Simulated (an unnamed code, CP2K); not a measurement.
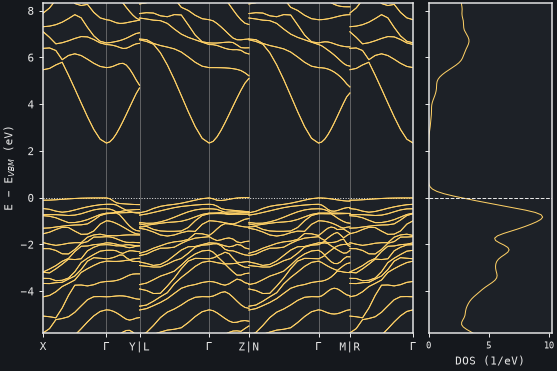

Band structure and density of states. Energies are counted from the top of the valence band. The DOS curve is built from the levels of the k mesh with Gaussians 0.55 eV wide, which also blur the band edges; ripples of that width can come from the mesh.

### Which of these calculations gave it?
A. hcp Sb, space group P6_3/mmc (No. 194), 2 atoms in the cell (a = 3.355 Å, c = 5.470 Å (hexagonal axes)); SCAN
B. Ga2O3, space group C2/m, 10 atoms in the primitive cell (a = 6.29 Å, b = 6.29 Å, c = 5.80 Å, α = 103.41°, β = 103.41°, γ = 27.93°); LDA+SOC
C. CaPd2Ge2, space group I4/mmm, 5 atoms in the primitive cell (a = 4.309 Å, c = 10.112 Å (tetragonal axes)); LDA+SOC

B. The material is gapped. The gap along this path is 2.33 eV, from the valence-band top at Z to the conduction-band bottom at Γ; the smallest direct gap, at Γ, is only slightly larger at 2.35 eV. At Γ the top valence band lies only 0.01 eV lower. The top valence band spans 0.7 eV and the lowest conduction band 4.4 eV. The direct gaps are 5.58 eV at X and 2.35 eV at Γ.

Computed with the unnamed code: LDA, unnamed-code PAW, spin-orbit coupling, no magnetisation, 9×9×5 k mesh, 420 eV cutoff.

The PAW data sets were made with another functional. LDA, GGA and most meta-GGA functionals understate gaps. The cell is at −4 GPa in this functional and basis. In reduced coordinates of the cell that was run, X is (0, 0.5, 0), Y is (0, 0, −0.5), L is (0, 0.5, −0.5), Z is (−0.5, −0.5, 0.5), N is (−0.5, 0, 0.5), M is (−0.5, −0.5, 0) and R is (−0.5, 0, 0).

Wall times: LDA band structure with spin-orbit coupling in the unnamed code (2 runs, 5 to 10 atoms), 1.9 to 2.9 min each on 2 to 4 threads. They ran on various Arm Neoverse and Intel Xeon processors. The hosts were shared with other jobs. The unnamed code was a development build.
